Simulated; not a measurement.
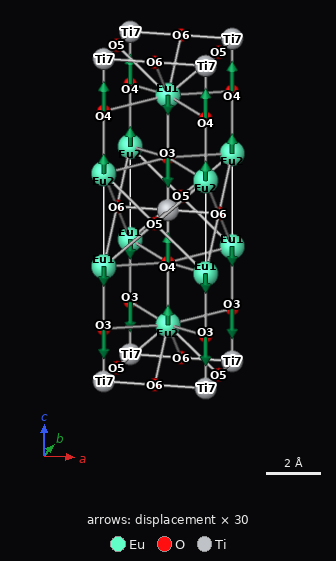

This is a relaxation of crystalline Eu2TiO4 (set up in I4/mmm) (coarse preliminary run). The starting structure is drawn; green arrows show the displacements (the part carried along by the change of the cell is left out), magnified 30 times.

A ball-and-stick model of the conventional cell (2 times the calculation's cell), seen slightly off an axis. Lengths and directions refer to the drawn axes.

Theory: DFT PBEsol+U, scalar-relativistic, plane waves, PAW. (plane-wave cutoff 420 eV; k-point mesh 8 × 8 × 8; occupations gaussian; smearing width 0.1 eV; U Eu 6.0, Ti 5.0 eV; collinear spin; cell and atoms relaxed; force threshold 0.05 eV/Å; at most 80 steps)

Atoms of which element are displaced furthest, and by how much?

Oxygen: up to 0.040 Å, against 0.026 Å for europium.

What happened in the run?

Over 4 accepted moves (6 points after the start) the energy falls by 5.5 meV per atom. Largest force component: 0.67 eV/Å at the start, 0.0079 eV/Å at the end. The pressure goes from −1.67 to −0.02 GPa. The line search rejected the trial step at point 1 of the run. At 1 point the geometry stayed and the basis and grid were re-selected for the new cell (energy shift of 0.3 meV per atom at most each time). The largest moves relative to the cell, 0.040 Å, are those of O3 and O4. O3 goes along −c. Largest moves by element: O 0.040 Å, Eu 0.026 Å. Ti stays in place. Cell: a = b 3.902 → 3.881 Å (−0.5 %), c 12.398 → 12.443 Å (+0.4 %). Volume −0.7 %. Among the contacts that change: Eu1–Eu2 3.575 → 3.641 Å, O3–Ti7 2.021 → 1.989 Å, Eu1–O3 2.390 → 2.412 Å, Eu1–O4 2.769 → 2.750 Å. Bond angles that change, for instance: Eu1–O4–Eu1 170.3° → 173.0°. The space group stays I4/mmm (No. 139).

Time and hardware: the PBEsol+U cell relaxation behind this (7 atoms in its input) needed 26 s of wall time on 8 threads of Intel Xeon 6975P-C (Granite Rapids), with a peak memory of 1.2 GiB. Command: `dft run input.yaml --threads 8 --pin off --max-ram 14336MiB --backend cpu --events-out ev --progress --plain --runs-dir out`. The host was shared, so the time is rough. The program was a development build.
